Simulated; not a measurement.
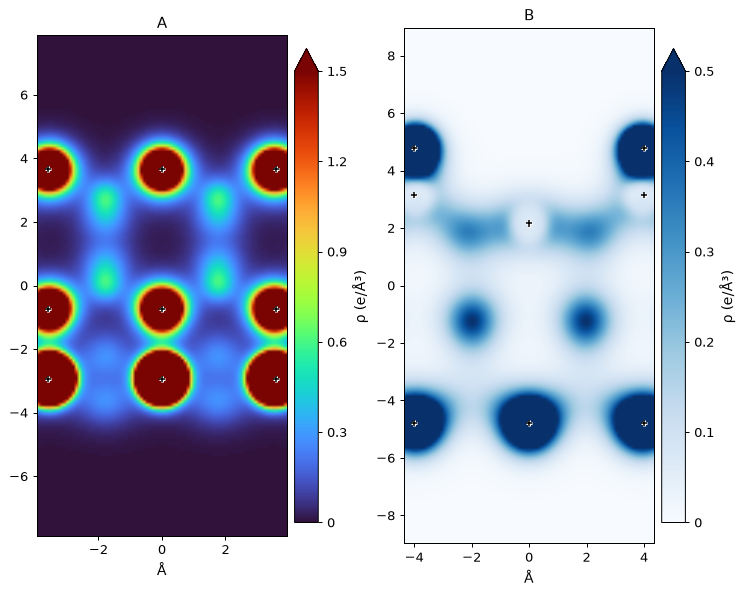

The valence charge density (pseudo) of 2 systems, each on a plane through atoms (crosses mark nuclei in the plane).

Computed with DFT PBE+D3(BJ), scalar-relativistic, plane waves, PAW.

System 1: Al12As12O (slab), the (010) plane of the calculation cell, a cut from vacuum to vacuum. Relaxed with some atoms or directions held in place (force components of up to 0.6 eV/Å remain); spin-polarised.

System 2: HfO2 (slab), the (100) plane of the calculation cell, a cut from vacuum to vacuum. Relaxed with some atoms or directions held in place (force components of up to 0.9 eV/Å remain).

```yaml
crystal:
  lattice:
    - [7.17414, 0.00000, 0.00000]
    - [-3.58707, 6.21299, 0.00000]
    - [0.00000, 0.00000, 23.32208]
  atoms:
    - { symbol: O, position: [0.50000, 0.50000, 0.34302] }
    - { symbol: O, position: [0.50000, 0.00000, 0.34302] }
    - { symbol: O, position: [0.00000, 0.50000, 0.34302] }
    - { symbol: O, position: [0.00000, 0.00000, 0.34302] }
    - { symbol: Hf, position: [0.33333, 0.16667, 0.37442] }
    - { symbol: Hf, position: [0.33333, 0.66667, 0.37442] }
    - { symbol: Hf, position: [0.83333, 0.16667, 0.37442] }
    - { symbol: Hf, position: [0.83333, 0.66667, 0.37442] }
    - { symbol: O, position: [0.66667, 0.33333, 0.40581] }
    - { symbol: O, position: [0.66667, 0.83333, 0.40581] }
    - { symbol: O, position: [0.16667, 0.33333, 0.40581] }
    - { symbol: O, position: [0.16667, 0.83333, 0.40581] }
    - { symbol: O, position: [0.83333, 0.66667, 0.46860] }
    - { symbol: O, position: [0.83333, 0.16667, 0.46860] }
    - { symbol: O, position: [0.33333, 0.66667, 0.46860] }
    - { symbol: O, position: [0.33333, 0.16667, 0.46860] }
    - { symbol: Hf, position: [0.66667, 0.33333, 0.49970] }
    - { symbol: Hf, position: [0.66667, 0.83333, 0.49970] }
    - { symbol: Hf, position: [0.16667, 0.33333, 0.49970] }
    - { symbol: Hf, position: [0.16667, 0.83333, 0.49970] }
    - { symbol: O, position: [0.00000, 0.50000, 0.53159] }
    - { symbol: O, position: [0.00000, 0.00000, 0.53159] }
    - { symbol: O, position: [0.50000, 0.50000, 0.53159] }
    - { symbol: O, position: [0.50000, 0.00000, 0.53159] }
    - { symbol: O, position: [0.16667, 0.83333, 0.59218] }
    - { symbol: O, position: [0.16667, 0.33333, 0.59218] }
    - { symbol: O, position: [0.66667, 0.83333, 0.59218] }
    - { symbol: O, position: [0.66667, 0.33333, 0.59218] }
    - { symbol: Hf, position: [0.00000, 0.50000, 0.62373] }
    - { symbol: Hf, position: [0.00000, 0.00000, 0.62373] }
    - { symbol: Hf, position: [0.50000, 0.50000, 0.62373] }
    - { symbol: Hf, position: [0.50000, 0.00000, 0.62373] }
    - { symbol: O, position: [0.33333, 0.66667, 0.65787] }
    - { symbol: O, position: [0.33333, 0.16667, 0.65787] }
    - { symbol: O, position: [0.83333, 0.66667, 0.65787] }
    - { symbol: O, position: [0.83333, 0.16667, 0.65787] }
```

Question: Match each panel to its system.

Answer: Panel A is system 2, HfO2: the plane holds Hf and O. Hf–O (2.20 Å): ρ at the midpoint is about 0.57 e/Å³. Panel B is system 1, Al12As12O: the plane holds As, Al and O. Al–O (1.63 Å): the density is about 0.98 e/Å³ at the midpoint.

Of two timed runs behind this (PBE+D3(BJ) relaxation; inputs of 25 to 36 atoms), the shorter took 53 s of wall time and the longer 20 min, on 4 to 8 threads of Arm Neoverse V2 or Intel Xeon Platinum 8488C (Sapphire Rapids). Launch command of the longer: `dft run input.yaml --threads 4 --pin off --max-ram 10240MiB --backend cpu --events-out ev --progress --plain --runs-dir out`. The hosts were shared, so the times are rough. The program was a development build.
